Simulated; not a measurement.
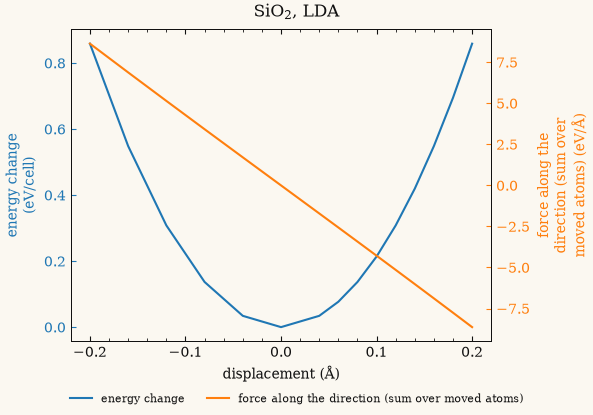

The plot gives the computed energy change and force along the direction (sum over moved atoms) against displacement for SiO₂, space group I-42d (No. 122).

Structure:
```yaml
crystal:
  lattice:
    - [-2.37405, 2.37405, 3.74400]
    - [2.37405, -2.37405, 3.74400]
    - [2.37405, 2.37405, -3.74400]
  atoms:
    - { symbol: Si, position: [0.00000, 0.00000, 0.00000] }
    - { symbol: Si, position: [0.75000, 0.25000, 0.50000] }
    - { symbol: O, position: [0.99838, 0.62500, 0.87338] }
    - { symbol: O, position: [0.37500, 0.24838, 0.37338] }
    - { symbol: O, position: [0.75162, 0.12500, 0.12662] }
    - { symbol: O, position: [0.87500, 0.00162, 0.62662] }
```

Method: one atom of a crystal moved along a line, all else fixed, by plane-wave density functional theory with PAW datasets, free energies less that of the undisturbed cell; scalar-relativistic. Level: LDA, no spin polarisation.

```
       setting                              value
   wave cutoff                             420 eV
        k mesh                              8×8×8
   occupations                           Gaussian
smearing width                            0.05 eV
       k shift             (0, 0, 0) (mesh steps)
         start                           as given
    moved atom                                  1
     direction  (0, 1, 0) (Cartesian unit vector)
```

The points at displacement −0.16, −0.08, 0.04, 0.12 and 0.2 follow from computed ones by symmetry.

**Is the given structure stable along this path?**

Yes: the energy rises on both sides of the starting structure, which is therefore a minimum along this path.

**What does the force along the direction (sum over moved atoms) do across the range?**

It falls from 8.6 eV/Å at displacement −0.20 Å to −8.6 eV/Å at 0.20 Å, and changes sign near 0.00 Å.

Note: reference crystal is not relaxed.

Time and hardware: 10 of the runs behind this (LDA single point; inputs of 6 atoms) took 3.3 to 13 s of wall time each (median 12 s), on 2 threads of Intel Xeon 6975P-C (Granite Rapids). Launch command: `dft run input.yaml --threads 2 --pin off --max-ram 5120MiB --backend cpu --events-out ev --progress --plain --runs-dir out`. The hosts were shared, and the program was a development build.
